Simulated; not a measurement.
# EuS (Fm-3m): convergence with wavefunction cutoff

Aim: find how far wavefunction cutoff must go before the results for EuS settle, at PBE. This setting moves, with any that are tied to it; all else stays.

All numbers are computed with an electronic-structure code; they aren't measurements. Logs are shortened: lines on timing, memory, paths and dates and some standing lists are left out, and cuts for length are marked.

## 1. The structure

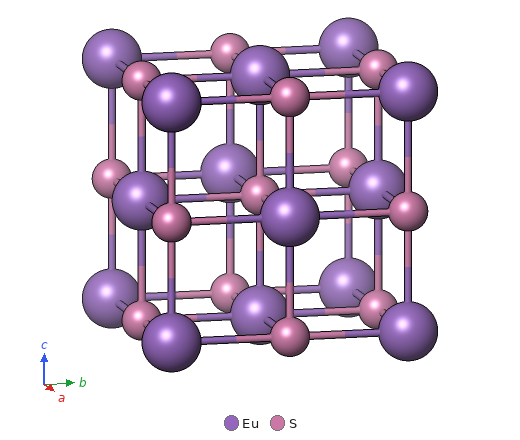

The structure, seen slightly off an axis (europium purple, sulfur pink).

## 2. With wavefunction cutoff 400 eV

Contents of input.yaml:

```yaml
crystal:
  lattice:
    - [0.0, 2.9785, 2.9785]
    - [2.9785, 0.0, 2.9785]
    - [2.9785, 2.9785, 0.0]
  atoms:
    - { symbol: Eu, position: [0.0, 0.0, 0.0], spin: 7.0 }
    - { symbol: S, position: [0.5, 0.5, 0.5] }
hamiltonian:
  xc: pbe
  pseudopotentials: { kind: paw, level: accurate }
magnetization:
  spin_polarized: true
kpoints:
  mp_grid: { grid: [7, 7, 7] }
scf:
  occupations: { method: gaussian, width: 0.1 }
output:
  forces: true
  stress: true
  eigenvalues: true
basis:
  ecutwfc: "400 eV"
```

Potentials or basis: built-in PAW earlier set.

Run with:

```
$ dft run input.yaml --threads 2 --pin off --max-ram 5632MiB --backend cpu --events-out ev --progress --plain --runs-dir out
```

It took 2.2 s on 2 threads of Arm Neoverse V2, shared host; peak memory 0.44 GiB.

Results:

- Free energy: -9680.9571 eV
- Pressure: -2.0 GPa
- Band gap on the k mesh: none (metal or under the smearing width)
- Net moment: 6.99 μB per cell
- Absolute moment: 7.15 μB per cell
- Site moments: Eu +6.78; S -0.06 μB

## 3. With wavefunction cutoff 500 eV

input.yaml, as its differences from that of step 2:

```diff
@@ -22,2 +22,2 @@
 basis:
-  ecutwfc: "400 eV"
+  ecutwfc: "500 eV"
```

Potentials or basis: built-in PAW earlier set.

Run with:

```
$ dft run input.yaml --threads 2 --pin off --max-ram 5632MiB --backend cpu --events-out ev --progress --plain --runs-dir out
```

It took 2.9 s on 2 threads of Arm Neoverse V2, shared host; peak memory 0.49 GiB.

What came out:

```yaml
Free_energy: -9682.6931 eV
Pressure: -2.3 GPa
Band_gap_on_the_k_mesh: none (metal or under the smearing width)
Net_moment: 6.98 μB per cell
Absolute_moment: 7.11 μB per cell
Site_moments: Eu +6.76; S -0.06 μB
```

## 4. With wavefunction cutoff 600 eV

input.yaml, as its differences from that of step 3:

```diff
@@ -22,2 +22,2 @@
 basis:
-  ecutwfc: "500 eV"
+  ecutwfc: "600 eV"
```

Run with:

```
$ dft run input.yaml --threads 2 --pin off --max-ram 5632MiB --backend cpu --events-out ev --progress --plain --runs-dir out
```

It took 3.8 s on 2 threads of Arm Neoverse V2, shared host; peak memory 0.54 GiB.

Results:

```yaml
Free_energy: -9682.7749 eV
Pressure: -2.4 GPa
Band_gap_on_the_k_mesh: none (metal or under the smearing width)
Net_moment: 6.98 μB per cell
Absolute_moment: 7.11 μB per cell
Site_moments: Eu +6.76; S -0.06 μB
```

## 5. With wavefunction cutoff 700 eV

input.yaml, as its differences from that of step 4:

```diff
@@ -22,2 +22,2 @@
 basis:
-  ecutwfc: "600 eV"
+  ecutwfc: "700 eV"
```

Run with:

```
$ dft run input.yaml --threads 2 --pin off --max-ram 5632MiB --backend cpu --events-out ev --progress --plain --runs-dir out
```

It took 3.8 s on 2 threads of Arm Neoverse V2, shared host; peak memory 0.61 GiB.

Results:

```yaml
Free_energy: -9682.7757 eV
Pressure: -2.4 GPa
Band_gap_on_the_k_mesh: none (metal or under the smearing width)
Net_moment: 6.98 μB per cell
Absolute_moment: 7.11 μB per cell
Site_moments: Eu +6.76; S -0.06 μB
```

## 6. With wavefunction cutoff 850 eV

input.yaml, as its differences from that of step 5:

```diff
@@ -22,2 +22,2 @@
 basis:
-  ecutwfc: "700 eV"
+  ecutwfc: "850 eV"
```

Potentials or basis: built-in PAW earlier set.

Run with:

```
$ dft run input.yaml --threads 2 --pin off --max-ram 5632MiB --backend cpu --events-out ev --progress --plain --runs-dir out
```

It took 4.4 s on 2 threads of Arm Neoverse V2, shared host; peak memory 0.67 GiB.

It converged, with:

- Free energy: -9682.7765 eV
- Pressure: -2.4 GPa
- Band gap on the k mesh: none (metal or under the smearing width)
- Net moment: 6.98 μB per cell
- Absolute moment: 7.11 μB per cell
- Site moments: Eu +6.76; S -0.06 μB

## 7. With wavefunction cutoff 1000 eV

input.yaml, as its differences from that of step 6:

```diff
@@ -22,2 +22,2 @@
 basis:
-  ecutwfc: "850 eV"
+  ecutwfc: "1000 eV"
```

Run with:

```
$ dft run input.yaml --threads 2 --pin off --max-ram 5632MiB --backend cpu --events-out ev --progress --plain --runs-dir out
```

Wall time 5.3 s (2 threads of Arm Neoverse V2, shared host); peak memory 0.76 GiB.

Results (log left out):

| Quantity | Value |
| --- | --- |
| Free energy | -9682.7768 eV |
| Pressure | -2.4 GPa |
| Band gap on the k mesh | none (metal or under the smearing width) |
| Net moment | 6.98 μB per cell |
| Absolute moment | 7.11 μB per cell |
| Site moments | Eu +6.76; S -0.06 μB |

## 8. With wavefunction cutoff 1200 eV

input.yaml, as its differences from that of step 7:

```diff
@@ -22,2 +22,2 @@
 basis:
-  ecutwfc: "1000 eV"
+  ecutwfc: "1200 eV"
```

Run with:

```
$ dft run input.yaml --threads 2 --pin off --max-ram 5632MiB --backend cpu --events-out ev --progress --plain --runs-dir out
```

Wall time 6.3 s (2 threads of Arm Neoverse V2, shared host); peak memory 0.87 GiB.

It converged, with:

| Property | Result |
| --- | --- |
| Free energy | -9682.7770 eV |
| Pressure | -2.4 GPa |
| Band gap on the k mesh | none (metal or under the smearing width) |
| Net moment | 6.98 μB per cell |
| Absolute moment | 7.11 μB per cell |
| Site moments | Eu +6.76; S -0.06 μB |

## 9. With wavefunction cutoff 1400 eV

input.yaml, as its differences from that of step 8:

```diff
@@ -22,2 +22,2 @@
 basis:
-  ecutwfc: "1200 eV"
+  ecutwfc: "1400 eV"
```

Potentials or basis: built-in PAW earlier set.

Run with:

```
$ dft run input.yaml --threads 2 --pin off --max-ram 5632MiB --backend cpu --events-out ev --progress --plain --runs-dir out
```

Run time: 8.4 s. Hardware: 2 threads of Arm Neoverse V2, shared host; peak memory 1 GiB.

It converged, with:

```
Free energy            : -9682.7771 eV
Pressure               : -2.4 GPa
Band gap on the k mesh : none (metal or under the smearing width)
Net moment             : 6.98 μB per cell
Absolute moment        : 7.11 μB per cell
Site moments           : Eu +6.76; S -0.06 μB
```

## 10. With wavefunction cutoff 1700 eV

input.yaml, as its differences from that of step 9:

```diff
@@ -22,2 +22,2 @@
 basis:
-  ecutwfc: "1400 eV"
+  ecutwfc: "1700 eV"
```

Potentials or basis: built-in PAW earlier set.

Run with:

```
$ dft run input.yaml --threads 2 --pin off --max-ram 5632MiB --backend cpu --events-out ev --progress --plain --runs-dir out
```

The log of the run:

```text
Warning: RAYON_NUM_THREADS=2 ignored (pool sized by the plan → 2); use --threads N
Engine: dft, aarch64-unknown-linux-gnu
Pseudopotentials: kind: paw, level: accurate
Pseudopotential: Eu, paw, valence charge 17, recommended cutoff 720 eV (high), Eu.paw
Pseudopotential: S, paw, valence charge 6, recommended cutoff 580 eV (normal), S.paw#accurate
Functional definition: PBE
  parameter kappa = 0.804
  parameter beta = 0.06672455060314922
  exchange = pbe_x(kappa = kappa, mu = beta*pi^2/3)
  correlation = pbe_c(beta = beta)
Crystal: 2 atoms, lattice volume = 52.847 Å³
Basis set: ecut = 1700 eV, 8393 PW (Γ), exchange–correlation on 128×128×128 points (8 copies of the dense FFT grid, shifted against one another)
Bands: 19, of which v1, the nominal top of the filled ones, is band 12 counted from 1 (11 counted from 0)
Symmetry: 48 space group operations
Space group: Fm-3m (ITA 225), of the structure as read, at distance tolerance 3.8e-5 Å
Magnetic group: BNS 225.116 (UNI 1618), of the structure as read, at distance tolerance 3.8e-5 Å
k-points: 20 of 343
Non-local potential: Eu, projectors of the file, l = 0: 3, l = 1: 3, l = 2: 2, l = 3: 4
Non-local potential: S, projectors of the file, l = 0: 3, l = 1: 3, l = 2: 2, l = 3: 1, l = 4: 1
PAW form: soft (Blöchl's): semilocal exchange-correlation on the pseudo side does not see the compensation charge
PAW one-centre angular grid: Eu, 590 points (default); XC on 64 Gauss nodes
PAW one-centre angular grid: S, 194 points (default); XC on 64 Gauss nodes
Initial density: superposition of atomic densities (chi_scale 0.1, normalization cell)
Starting moments: Σ|m| = 7 μB on 1 of 2 sites
Initial wavefunctions: pseudopotential atomic-orbital guess
Functional: x = pbe(κ = 0.804, μ = 0.2195149727645171), c = pbe(β = 0.06672455060314922)
SCF iter   1: F=—  HF=-9682.984963 eV  |F-HF|=—  |Δ(HF+E_count)|=         —  Δρ=1.91e-2 (↑1.66e-2 ↓1.91e-2)  dr2=1.38e0  dr2_m=1.21e-2  M=6.999 μB ∫|m|=7.054 μB  β_m=0.30  ethr=3.10e-3  ⟨swp⟩=7.4  Hψ=4269  notcnv=0
Mixer restart at iter 1: flushing history
preconditioner: auto → none  [insulator: Δε(μ)=0.150 eV  Ē_g=11.676 eV  σ=0.100 eV  W_gap=0.55  n_scr=14 (ndim 8)  ℏωp=23.4 eV  f_vac=0.000  D(μ)=0.50/eV (n_scr^D=0)  ε∞_Penn≈5.0]
SCF iter   2: F=—  HF=-9682.728307 eV  |F-HF|=—  |Δ(HF+E_count)|=   2.57e-1  Δρ=1.08e-2 (↑1.08e-2 ↓8.61e-3)  dr2=1.54e-1  dr2_m=1.58e-2  M=6.997 μB ∫|m|=7.081 μB  β_m=0.36  ethr=3.10e-3  ⟨swp⟩=3.1  Hψ=1644  notcnv=0  defer=41
preconditioner: auto → Kerker (q_TF=auto, 2.375 Å⁻¹)  [metal: Δε(μ)=0.097 eV  Ē_g=11.562 eV  σ=0.100 eV  W_gap=0.49  n_scr=14 (ndim 8)  ℏωp=23.4 eV  f_vac=0.000  D(μ)=0.47/eV (n_scr^D=0)]
spin=Collinear: Kerker preconditioning applied to the charge; magnetization (m = ρ↑ − ρ↓) channel mixes plain (no charge-response kernel on spin).
SCF iter   3: F=—  HF=-9682.736391 eV  |F-HF|=—  |Δ(HF+E_count)|=   8.08e-3  Δρ=5.71e-3 (↑5.71e-3 ↓5.04e-3)  dr2=3.66e-2  dr2_m=2.97e-3  M=6.992 μB ∫|m|=7.093 μB  β_m=0.57  ethr=6.71e-4  ⟨swp⟩=2.2  Hψ=1280  notcnv=0  defer=41
SCF iter   4: F=—  HF=-9682.764412 eV  |F-HF|=—  |Δ(HF+E_count)|=   2.80e-2  Δρ=2.54e-3 (↑2.54e-3 ↓1.68e-3)  dr2=6.10e-3  dr2_m=5.33e-4  M=6.983 μB ∫|m|=7.101 μB  β_m=0.79  ethr=1.59e-4  ⟨swp⟩=1.8  Hψ=864  notcnv=0  defer=41
SCF iter   5: F=—  HF=-9682.776646 eV  |F-HF|=—  |Δ(HF+E_count)|=   1.22e-2  Δρ=6.93e-4 (↑6.93e-4 ↓2.63e-4)  dr2=3.04e-4  dr2_m=6.06e-5  M=6.978 μB ∫|m|=7.107 μB  β_m=0.89  ethr=2.65e-5  ⟨swp⟩=2.0  Hψ=1362  notcnv=0  defer=41
SCF iter   6: F=—  HF=-9682.777257 eV  |F-HF|=—  |Δ(HF+E_count)|=   6.11e-4  Δρ=1.71e-4 (↑1.71e-4 ↓6.30e-5)  dr2=3.99e-5  dr2_m=2.49e-6  M=6.977 μB ∫|m|=7.108 μB  β_m=0.95  ethr=1.32e-6  ⟨swp⟩=2.0  Hψ=1375  notcnv=0  defer=41
SCF iter   7: F=—  HF=-9682.777290 eV  |F-HF|=—  |Δ(HF+E_count)|=   3.28e-5  Δρ=3.86e-5 (↑3.86e-5 ↓3.33e-5)  dr2=3.91e-6  dr2_m=6.48e-8  M=6.976 μB ∫|m|=7.108 μB  β_m=0.97  ethr=1.74e-7  ⟨swp⟩=2.0  Hψ=1231  notcnv=0  defer=41
SCF iter   8: F=—  HF=-9682.777292 eV  |F-HF|=—  |Δ(HF+E_count)|=   1.69e-6  Δρ=3.67e-5 (↑3.67e-5 ↓7.87e-6)  dr2=5.13e-7  dr2_m=1.50e-7  M=6.976 μB ∫|m|=7.108 μB  β_m=0.99  ethr=1.70e-8  ⟨swp⟩=2.4  Hψ=1163  notcnv=0  defer=41
SCF iter   9: F=—  HF=-9682.777292 eV  |F-HF|=—  |Δ(HF+E_count)|=   5.11e-7  Δρ=9.48e-6 (↑9.48e-6 ↓1.15e-6)  dr2=2.77e-8  dr2_m=1.10e-8  M=6.976 μB ∫|m|=7.108 μB  β_m=0.99  ethr=2.23e-9  ⟨swp⟩=2.0  Hψ=1223  notcnv=0  defer=41
SCF iter  10: F=-9682.777292 eV  HF=-9682.777292 eV  |F-HF|=5.88e-10  |Δ(HF+E_count)|=   4.53e-9  Δρ=1.87e-6 (↑1.87e-6 ↓3.15e-7)  dr2=1.28e-9  dr2_m=4.28e-10  M=6.976 μB ∫|m|=7.108 μB  ethr=1.20e-10  ⟨swp⟩=4.5  Hψ=2839  notcnv=0
SCF 1 converged in 10 iterations: F = -9682.777292 eV  dr2 = 1.28e-9
SCF converged after 10 iterations
Magnetization: 6.9761 μB (14.9881 up, 8.0119 down)
Absolute magnetization: 7.1079 μB (∫|ρ↑−ρ↓|, with the PAW one-centre terms)
Spin contamination: 0.0111 ħ² per cell (⟨S²⟩ above its minimum at these occupations)
Per-site moments (μB) at R_I (Å): [(6.7585449915092, 1.22863125), (-0.05974720928237695, 1.22863125)]
Free energy (F): -9682.777292 eV
Harris-Foulkes:  -9682.777292 eV  (|F-HF|=5.88e-10)
Internal energy: -9682.772514 eV  (E = F + TS)
E sigma→0 (E₀):  -9682.774903 eV
Entropy (-TS):   -0.004778 eV (-2.389 meV/atom)
Fermi energy:    10.211300 eV
--- Per-component energies (eV) ---
  E_band       = -9.584405
  E_kinetic    = 566.941626
  E_local      = -2529.868413  (includes V_loc(G=0)·N_el)
  E_nonlocal   = 768.901424
  E_hartree    = 910.518627
  E_xc         = -767.959127
  E_vxc        = -343.988125  (∫ρ·V_xc dr)
  E_paw        = -6561.661481  (= ΣΔE_a, less E_core_relax)
  E_vpaw       = -292.610016  (= ΣTr[D̂ρ^β], less what the cores' own moments, if any, meet on the grid)
  E_core_relax = -0.000388  (the energy of the cores' relaxation)
  E_aug_tail   = -0.000099  (compensation charges beyond the density's cutoff)
  E_ewald      = -2069.644683
  E_smearing   = -0.004778  (= −TS)
  E_closure    = 0.000000  (closes the sum)
  Σ components = -9682.777292   (vs F -9682.777292, Δ=0.00e0)
--- Forces (eV/Å), atoms counted from 1 ---
  atom   1  Eu    -0.00000000     0.00000000     0.00000000
  atom   2  S      0.00000000    -0.00000000     0.00000000
  max |Σ_I F_I| component: 1.54e-30 eV/Å
--- Stress (GPa, compression-positive) ---
       -2.416694       0.000000       0.000000
       -0.000000      -2.416694      -0.000000
       -0.000000       0.000000      -2.416694
  P = ⅓ Tr σ = -2.4167 GPa (-24.167 kbar)
--- Band table (eV; the first three rows and the last of 40) ---
  k-point 0 ↑: bands = ["-31.1437", "-9.8919", "-9.8919", "-9.8919", "-3.2082", "7.4906", "7.4906", "7.4906", "9.8086", "9.9634", "9.9634", "9.9634", "10.2805", "10.2805", "10.2805", "11.0923", "11.3562", "11.3562", "11.3562"]
  k-point 1 ↑: bands = ["-31.1412", "-9.9584", "-9.8966", "-9.8966", "-3.0557", "6.8099", "7.2373", "7.2373", "9.7995", "9.9268", "9.9268", "9.9642", "10.0827", "10.1207", "10.1207", "11.4255", "11.7303", "11.7303", "12.1625"]
  k-point 2 ↑: bands = ["-31.1357", "-10.1010", "-9.9072", "-9.9072", "-2.7055", "5.7019", "6.7646", "6.7646", "9.7888", "9.8708", "9.8708", "9.9660", "9.9753", "9.9791", "9.9791", "11.8825", "12.6372", "12.6372", "13.6971"]
  k-point 19 ↓: bands = ["-28.0561", "-7.8648", "-7.8325", "-7.7200", "-2.6001", "6.1974", "6.6628", "6.7670", "12.0969", "13.0388", "14.3526", "14.4449", "14.4981", "14.5880", "14.6616", "14.8247", "14.9632", "15.1109", "15.4322"]
```

It took 11 s on 2 threads of Arm Neoverse V2, shared host; peak memory 1.2 GiB.

Results:

| Item | Value |
| --- | --- |
| Free energy | -9682.7773 eV |
| Pressure | -2.4 GPa |
| Band gap on the k mesh | none (metal or under the smearing width) |
| Net moment | 6.98 μB per cell |
| Absolute moment | 7.11 μB per cell |
| Site moments | Eu +6.76; S -0.06 μB |

## 11. The series at a glance

| wavefunction cutoff | energy less the tightest run, at zero smearing (meV/atom) | pressure (GPa) | absolute moment (μB) | SCF cycles | CPU time (s) | peak memory (GiB) |
| --- | --- | --- | --- | --- | --- | --- |
| 400 eV | 909.91 | -2.03 | 7.15 | 10 | 3.8 | 0.44 |
| 500 eV | 42.05 | -2.34 | 7.11 | 10 | 5 | 0.49 |
| 600 eV | 1.19 | -2.42 | 7.11 | 10 | 6.4 | 0.54 |
| 700 eV | 0.80 | -2.42 | 7.11 | 10 | 6.8 | 0.61 |
| 850 eV | 0.41 | -2.42 | 7.11 | 10 | 8 | 0.67 |
| 1000 eV | 0.25 | -2.42 | 7.11 | 10 | 9.6 | 0.76 |
| 1200 eV | 0.14 | -2.42 | 7.11 | 10 | 12 | 0.87 |
| 1400 eV | 0.09 | -2.42 | 7.11 | 10 | 16 | 1 |
| 1700 eV | 0.00 | -2.42 | 7.11 | 10 | 19 | 1.2 |

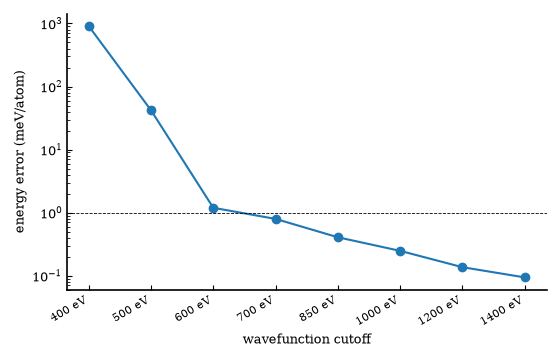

Size of the energy error against the tightest run, which is left out; errors under 0.01 meV/atom are drawn at 0.01, and the dashed line marks 1 meV/atom.

Against the tightest run, the energy stays within 1 meV/atom from 700 eV on; the pressure stays within 0.1 GPa from 500 eV on; the absolute moment stays within 0.02 μB from 500 eV on. The tightest run that finished is the yardstick and may itself not be fully converged.

Caveats: spin-orbit coupling is left out, which moves the levels of the heavy elements; a cell with one magnetic atom can't hold antiferromagnetic order, which such compounds often take; without U or exact exchange the open f shell lies at the Fermi level, which spoils levels, moments and volumes.
